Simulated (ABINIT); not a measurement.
**Al2Pt: phonon calculation (part 1 of 2)**

The run: phonon calculation of Al2Pt (Fm-3m, 3 atoms in the cell). Method and program: Kohn-Sham DFT of a periodic cell, LDA, PseudoDojo NC SR LDA v0.4.1 standard, no spin polarisation (ABINIT 10.8.3).

The structure derives from an entry of the Crystallography Open Database.

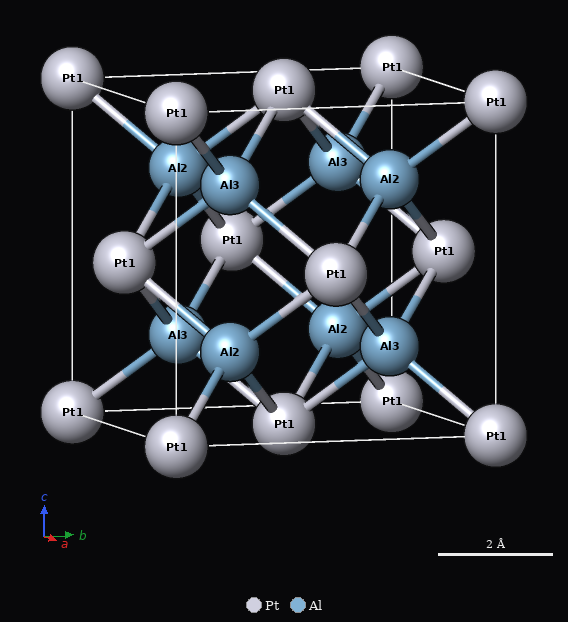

*The structure as given in the input (ball-and-stick view of the cell 4 times as large as that of the calculation, set on its symmetry axes, seen slightly off an axis; atoms are numbered from 1 in the order of the input). An atom can appear more than once, as a periodic image.*

## Results in brief

```csv
quantity,value
outcome,converged
space group (tolerance 0.01 Å),Fm-3m (225)
electrons treated,24
free energy,−3687.5609 eV
Fermi energy,9.017 eV
gap on the k-point mesh,none (metallic)
pressure,−5.11 GPa
largest force (length of the vector),under 0.001 eV/Å
hardware,"4 threads of Arm Neoverse V1, 24 GiB of memory available, shared host"
```

## Remarks

Points of doubt noted for this run: cutoff too low for stress. Spin–orbit coupling is left out, which matters for Pt. The cell is under a tension of 5.1 GPa at this level, so it is not at its equilibrium volume.

## Input file
```
ndtset 2

pp_dirpath "./"
pseudos "Pt.upf, Al.upf"

acell 3*1.0
rprim
     0.0000000000     5.5841406983     5.5841406983
     5.5841406983     0.0000000000     5.5841406983
     5.5841406983     5.5841406983     0.0000000000
ntypat 2
znucl 78 13
natom 3
typat 1 2 2
xred
            0.0            0.0            0.0
            3/4            3/4            3/4
            1/4            1/4            1/4

ecut 35.0

ngkpt 10 10 10
nshiftk 1
shiftk 0.0 0.0 0.0

ixc 7

nband 20
occopt 3
tsmear 0.2 eV

nstep 80

prteig 0
prtebands 0
prtwf 0
prtden 0
prtpot 0

kptopt1 1
tolvrs1 1.0e-15
prtwf1 1
tolwfr1 1.0e-14
nbdbuf1 4
nline1 6

rfphon2 1
rfatpol2 1 3
rfdir2 1 1 1
getwfk2 1
kptopt2 2
nqpt2 1
qpt2 0.0 0.0 0.0
tolvrs2 1.0e-9
```

## File mrgddb.in
```
merged_DDB
Al2Pt
2
runo_DS1_DDB
runo_DS2_DDB
```

## File anaddb.abi
```
ddb_filepath "merged_DDB"
output_file "anaddb.abo"
outdata_prefix "ana"
asr 1
chneut 0
dipdip 0
dieflag 0
enunit 0
eivec 1
nph1l 1
qph1l 0.0 0.0 0.0 1.0
```

Launch command:
```bash
mpirun --bind-to none -np 4 abinit run.abi > log 2>&1
mrgddb < mrgddb.in > mrgddb.log 2>&1
anaddb anaddb.abi > anaddb.log 2>&1
```

## Output
```
.Version 10.8.3 of ABINIT
 DATASET    1 : space group Fm -3 m (#225); Bravais cF (face-center cubic)
================================================================================
 Values of the parameters that define the memory need for DATASET  1.
     intxc =       0    ionmov =       0      iscf =       7    lmnmax =       8
     lnmax =       8     mgfft =      45  mpssoang =       4    mqgrid =    3001
     natom =       3  nloc_mem =       1    nspden =       1   nspinor =       1
    nsppol =       1      nsym =      48    n1xccc =    2501    ntypat =       2
    occopt =       3   xclevel =       1
       mpw =        3479          nfft =       91125          nkpt =          47
================================================================================
================================================================================

 DATASET    2 : space group Fm -3 m (#225); Bravais cF (face-center cubic)
================================================================================
 Values of the parameters that define the memory need for DATASET  2 (RF).
     intxc =       0      iscf =       7    lmnmax =       8     lnmax =       8
     mgfft =      45  mpssoang =       4    mqgrid =    3001     natom =       3
  nloc_mem =       1    nspden =       1   nspinor =       1    nsppol =       1
      nsym =      48    n1xccc =    2501    ntypat =       2    occopt =       3
   xclevel =       1
      nfft =       91125          nkpt =         504
================================================================================
================================================================================

--------------------------------------------------------------------------------
------------- Echo of variables that govern the present computation ------------
--------------------------------------------------------------------------------
 -outvars: echo values of preprocessed input variables --------
            acell      1.0000000000E+00  1.0000000000E+00  1.0000000000E+00 Bohr
              amu      1.95080000E+02  2.69815390E+01
             ecut      3.50000000E+01 Hartree
           getwfk1          0
           getwfk2          1
                       outvar_i_n : Printing only first  50 k-points.
              ixc           7
           jdtset        1    2
                       outvar_i_n : Printing only first  50 k-points.
           kptopt1          1
           kptopt2          2
         kptrlatt       10    0    0      0   10    0      0    0   10
          kptrlen      7.89716751E+01
            natom           3
            nband1         20
            nband2         20
           nbdbuf1          4
           nbdbuf2          2
           ndtset           2
            ngfft          45      45      45
             nkpt1         47
             nkpt2        504
            nline1          6
            nline2          4
             nqpt1          0
             nqpt2          1
            nstep          80
             nsym          48
           ntypat           2
                       prtocc : prtvol=0, do not print more k-points.
           occopt           3
        optdriver1          0
        optdriver2          1
           prtden           0
        prtebands           0
           prteig           0
            prtwf1          1
            prtwf2          0
           rfphon1          0
           rfphon2          1
            rprim      0.0000000000E+00  5.5841406983E+00  5.5841406983E+00
                       5.5841406983E+00  0.0000000000E+00  5.5841406983E+00
                       5.5841406983E+00  5.5841406983E+00  0.0000000000E+00
          spgroup         225
           tolvrs1     1.00000000E-15
           tolvrs2     1.00000000E-09
           tolwfr1     1.00000000E-14
           tolwfr2     0.00000000E+00
           tsmear      7.34986444E-03 Hartree
            typat      1  2  2
                       outvars : Printing only first  50 k-points.
           xangst      0.0000000000E+00  0.0000000000E+00  0.0000000000E+00
                       4.4324999970E+00  4.4324999970E+00  4.4324999970E+00
                       1.4774999990E+00  1.4774999990E+00  1.4774999990E+00
            xcart      0.0000000000E+00  0.0000000000E+00  0.0000000000E+00
                       8.3762110474E+00  8.3762110474E+00  8.3762110474E+00
                       2.7920703491E+00  2.7920703491E+00  2.7920703492E+00
             xred      0.0000000000E+00  0.0000000000E+00  0.0000000000E+00
                       7.5000000000E-01  7.5000000000E-01  7.5000000000E-01
                       2.5000000000E-01  2.5000000000E-01  2.5000000000E-01
            znucl       78.00000   13.00000

================================================================================

 chkinp: Checking input parameters for consistency, jdtset=   1.

 chkinp: Checking input parameters for consistency, jdtset=   2.

================================================================================
== DATASET  1 ==================================================================

--- !DatasetInfo
iteration_state: {dtset: 1, }
dimensions: {natom: 3, nkpt: 47, mband: 20, nsppol: 1, nspinor: 1, nspden: 1, mpw: 3479, }
cutoff_energies: {ecut:  35.0, pawecutdg:  -1.0, }
electrons: {nelect:   2.40000000E+01, charge:   0.00000000E+00, occopt:   3.00000000E+00, tsmear:   7.34986444E-03, }
meta: {optdriver: 0, ionmov: 0, optcell: 0, iscf: 7, paral_kgb: 0, }
...

 Exchange-correlation functional for the present dataset will be:
  LDA: Perdew-Wang 92 LSD fit to Ceperley-Alder data - ixc=7
  J.P.Perdew and Y.Wang, PRB 45, 13244 (1992)

 Real(R)+Recip(G) space primitive vectors, cartesian coordinates (Bohr,Bohr^-1):
 R(1)=  0.0000000  5.5841407  5.5841407  G(1)= -0.0895393  0.0895393  0.0895393
 R(2)=  5.5841407  0.0000000  5.5841407  G(2)=  0.0895393 -0.0895393  0.0895393
 R(3)=  5.5841407  5.5841407  0.0000000  G(3)=  0.0895393  0.0895393 -0.0895393
 Unit cell volume ucvol=  3.4825636E+02 bohr^3
 Angles (23,13,12)=  6.00000000E+01  6.00000000E+01  6.00000000E+01 degrees

 getcut: wavevector=  0.0000  0.0000  0.0000  ngfft=  45  45  45
         ecut(hartree)=     35.000   => boxcut(ratio)=   2.09210

--- Pseudopotential description ------------------------------------------------
- pspini: atom type   1  psp file is ./Pt.upf
  78.00000  18.00000  180309                  znucl, zion, pspdat
12 -1012 3 -1 1340                            pspcod,pspxc,lmax,lloc,mmax
     nproj     2     2     2     2

- pspini: atom type   2  psp file is ./Al.upf
  13.00000   3.00000  180309                  znucl, zion, pspdat
12 -1012 2 -1 1854                            pspcod,pspxc,lmax,lloc,mmax
     nproj     2     2     2     0

   6.64355241E+02                                ecore*ucvol(ha*bohr**3)
--------------------------------------------------------------------------------

================================================================================

--- !BeginCycle
iteration_state: {dtset: 1, }
solver: {iscf: 7, nstep: 80, nline: 6, wfoptalg: 0, }
tolerances: {tolwfr: 1.00E-14, tolvrs: 1.00E-15, }
...

     iter   Etot(hartree)      deltaE(h)  residm     vres2
 ETOT  1  -135.43808228352    -1.354E+02 3.625E-02 2.468E+02
 ETOT  2  -135.41831156016     1.977E-02 1.340E-05 6.133E+02
 ETOT  3  -135.51478452034    -9.647E-02 9.636E-04 4.097E+00
 ETOT  4  -135.51533096446    -5.464E-04 1.054E-05 2.280E-01
 ETOT  5  -135.51536405098    -3.309E-05 3.550E-07 2.259E-03
 ETOT  6  -135.51536435784    -3.069E-07 8.240E-09 5.354E-04
 ETOT  7  -135.51536443252    -7.469E-08 1.216E-09 1.197E-05
 ETOT  8  -135.51536443423    -1.706E-09 1.917E-11 1.314E-07
 ETOT  9  -135.51536443424    -1.586E-11 2.439E-13 4.112E-11
 ETOT 10  -135.51536443425    -7.333E-12 7.506E-15 2.835E-13
 ETOT 11  -135.51536443424     1.276E-11 7.486E-15 1.743E-14
 ETOT 12  -135.51536443424    -3.780E-12 7.480E-15 4.926E-16

 At SCF step   12  max residual=  7.48E-15 < tolwfr=  1.00E-14 AND vres2   =  4.93E-16 < tolvrs=  1.00E-15 =>converged.

 Cartesian components of stress tensor (hartree/bohr^3)
  sigma(1 1)=  1.73536948E-04  sigma(3 2)=  0.00000000E+00
  sigma(2 2)=  1.73536948E-04  sigma(3 1)=  0.00000000E+00
  sigma(3 3)=  1.73536948E-04  sigma(2 1)=  0.00000000E+00

--- !ResultsGS
iteration_state: {dtset: 1, }
comment   : Summary of ground state results
lattice_vectors:
- [  0.0000000,   5.5841407,   5.5841407, ]
- [  5.5841407,   0.0000000,   5.5841407, ]
- [  5.5841407,   5.5841407,   0.0000000, ]
lattice_lengths: [   7.89717,    7.89717,    7.89717, ]
lattice_angles: [ 60.000,  60.000,  60.000, ] # degrees, (23, 13, 12)
lattice_volume:   3.4825636E+02
convergence: {deltae: -3.780E-12, res2:  4.926E-16, residm:  7.480E-15, diffor: null, }
etotal    :  -1.35515364E+02
entropy   :   0.00000000E+00
fermie    :   3.31353069E-01
cartesian_stress_tensor: # hartree/bohr^3
- [  1.73536948E-04,   0.00000000E+00,   0.00000000E+00, ]
- [  0.00000000E+00,   1.73536948E-04,   0.00000000E+00, ]
- [  0.00000000E+00,   0.00000000E+00,   1.73536948E-04, ]
pressure_GPa:  -5.1056E+00
xred      :
- [  0.0000E+00,   0.0000E+00,   0.0000E+00, Pt]
- [  7.5000E-01,   7.5000E-01,   7.5000E-01, Al]
- [  2.5000E-01,   2.5000E-01,   2.5000E-01, Al]
cartesian_forces: # hartree/bohr
- [ -0.00000000E+00,  -0.00000000E+00,  -0.00000000E+00, ]
- [ -0.00000000E+00,  -0.00000000E+00,  -0.00000000E+00, ]
- [ -0.00000000E+00,  -0.00000000E+00,  -0.00000000E+00, ]
force_length_stats: {min:   0.00000000E+00, max:   0.00000000E+00, mean:   0.00000000E+00, }
...

 Integrated electronic density in atomic spheres:
 ------------------------------------------------
 Atom  Sphere_radius  Integrated_density
    1        2.00000         14.53341723
    2        2.00000          0.91758293
    3        2.00000          0.91758293
================================================================================

 ----iterations are completed or convergence reached----
```
